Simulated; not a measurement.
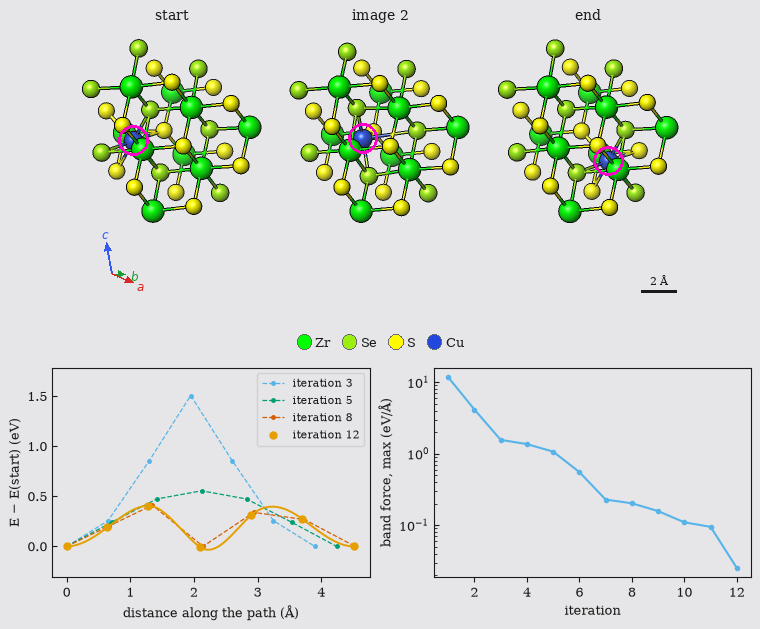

A search for the minimum-energy path of a defect cell of composition Zr$_{4}$CuSe$_{4}$S$_{4}$ (cell charge +1) (13 atoms in the cell) by the nudged elastic band. Images are numbered from 0 (start) to 6 (end). The plot follows the band through its iterations. A ball-and-stick model of the atoms within 5.4 Å of the middle of the path, seen from a free direction. The moving atom is ringed, with any periodic copies. Bonds to atoms that aren't drawn are left out.

All numbers below come from an electronic-structure code, DFT PBE+D3(BJ), scalar-relativistic, plane waves, PAW.

Input file:
```yaml
crystal:
  lattice:
    - [1.8428234601, -3.1918638622, 5.8875989536]
    - [1.8428234601, -3.1918638622, -5.8875989536]
    - [3.6856469202, 6.3837277245, 0.0]
  atoms:
    - { symbol: Zr, position: [0.6754342852, 0.6552329754, 0.3326438093] }
    - { symbol: Zr, position: [0.1610407601, 0.175709632, 0.3387256536] }
    - { symbol: Zr, position: [0.670717266, 0.6523853276, 0.8333343307] }
    - { symbol: Zr, position: [0.1789917228, 0.1606483967, 0.8333323359] }
    - { symbol: Se, position: [0.6910047797, 0.9647877301, 0.1623352494] }
    - { symbol: Se, position: [0.1955733127, 0.4693467129, 0.1623252889] }
    - { symbol: Se, position: [0.7040644157, 0.9656376636, 0.6716635468] }
    - { symbol: Se, position: [0.1998903368, 0.4737159231, 0.6755789651] }
    - { symbol: S, position: [0.6290568226, 0.3708815668, 0.0018970339] }
    - { symbol: S, position: [0.1266468978, 0.881403728, 0.0100215942] }
    - { symbol: S, position: [0.6177000761, 0.3646171208, 0.4968079872] }
    - { symbol: S, position: [0.1302219244, 0.8771303233, 0.4968041205] }
    - { symbol: Cu, position: [0.4142007308, 0.922426515, 0.3386488492] }
total_charge: 1
basis:
  ecutwfc: 420
  xc_grid: 2
kpoints:
  mp_grid: { grid: [3, 3, 3], shift: [0.0, 0.0, 0.0] }
hamiltonian:
  xc: pbe
  dispersion: d3bj
scf:
  occupations: { method: gaussian, width: 0.02 }
output:
  forces: true
neb:
  images: 5
  f_tol: 0.05
  max_iterations: 70
  order_check: false
  final_atoms:
    - { symbol: Zr, position: [0.6610407601, 0.675709632, 0.3387256536] }
    - { symbol: Zr, position: [0.1754342852, 0.1552329754, 0.3326438093] }
    - { symbol: Zr, position: [0.6789917228, 0.6606483967, 0.8333323359] }
    - { symbol: Zr, position: [0.170717266, 0.1523853276, 0.8333343307] }
    - { symbol: Se, position: [0.6955733127, 0.9693467129, 0.1623252889] }
    - { symbol: Se, position: [0.1910047797, 0.4647877301, 0.1623352494] }
    - { symbol: Se, position: [0.6998903368, 0.9737159231, 0.6755789651] }
    - { symbol: Se, position: [0.2040644157, 0.4656376636, 0.6716635468] }
    - { symbol: S, position: [0.6266468978, 0.381403728, 0.0100215942] }
    - { symbol: S, position: [0.1290568226, 0.8708815668, 0.0018970339] }
    - { symbol: S, position: [0.6302219244, 0.3771303233, 0.4968041205] }
    - { symbol: S, position: [0.1177000761, 0.8646171208, 0.4968079872] }
    - { symbol: Cu, position: [0.9142007308, 1.422426515, 0.3386488492] }
```

Command:
```bash
dft run input.yaml --threads 4 --pin off --max-ram 8192MiB --backend cpu --events-out ev --progress --plain --runs-dir out
```

How did the profile develop, and is the result final?

Answer. The run is converged, with reservations. The band converged in 12 iterations. The largest component of the band force went from 12 to 0.025 eV/Å. The climbing image converged on the top of the path. Its curvatures weren't checked. The first iteration put the highest image at 5.16 eV. The two ends have the same energy, and the highest point, image 2, lies 0.41 eV above the start. The profile has 2 maxima (images 2, 4) with a dip at image 3 (0.00 eV), so the process runs in steps.

Limits of the set-up: the periodic images lie only 6.9 Å apart, so the values are limited by the cell's size; the cell is charged, on a uniform background, and energies carry no finite-size correction.

Time and hardware: the PBE+D3(BJ) path search behind this (13 atoms in its input) took 14 min of wall time on 4 threads of Arm Neoverse V2, with a peak memory of 2.3 GiB. The host was shared, so the time is rough. The program was a development build.
